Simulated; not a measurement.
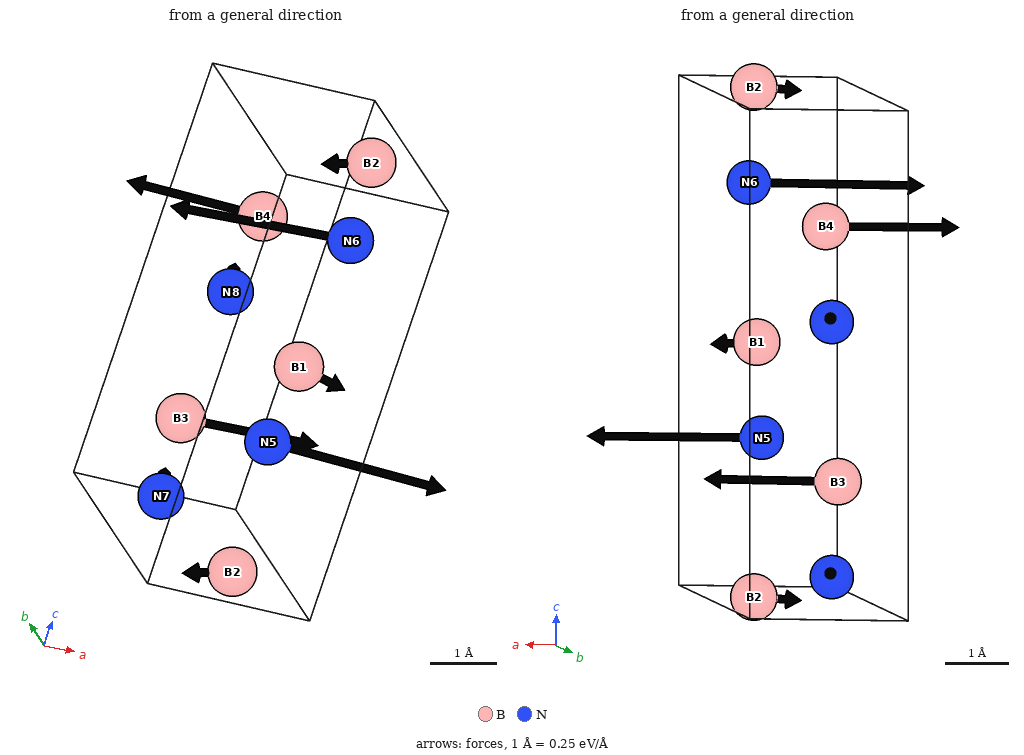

Structure drawing (spheres-only), viewed from two general directions. The lines enclose the simulation cell; boundary atoms appear with their images. The arrows are the computed forces on the atoms.

System: BN. Method used: DFT PBE, scalar-relativistic, plane waves, PAW. It ran with a plane-wave cutoff of 420 eV, k-point mesh 12×12×4, Gaussian smearing of 0.05 eV, no spin polarisation.

Has this structure been optimised to equilibrium?

Answer. No. The atoms still feel forces of up to about 0.63 eV/Å, far above a usual threshold of 0.01 to 0.03 eV/Å.

Find the atom with the largest force.

Answer. N5 and N6, about 0.63 eV/Å.

The model was built from a structure listed in the Materials Project. The cell was then strained or its atoms displaced on purpose. It was run through an electronic-structure code as a DFT input.

The PBE single point behind this (8 atoms in its input) took 2.6 s (wall time) on 2 threads of AMD EPYC 9R45 (Zen 5), with a peak memory of 0.51 GiB. The host was shared, and the program was a development build.
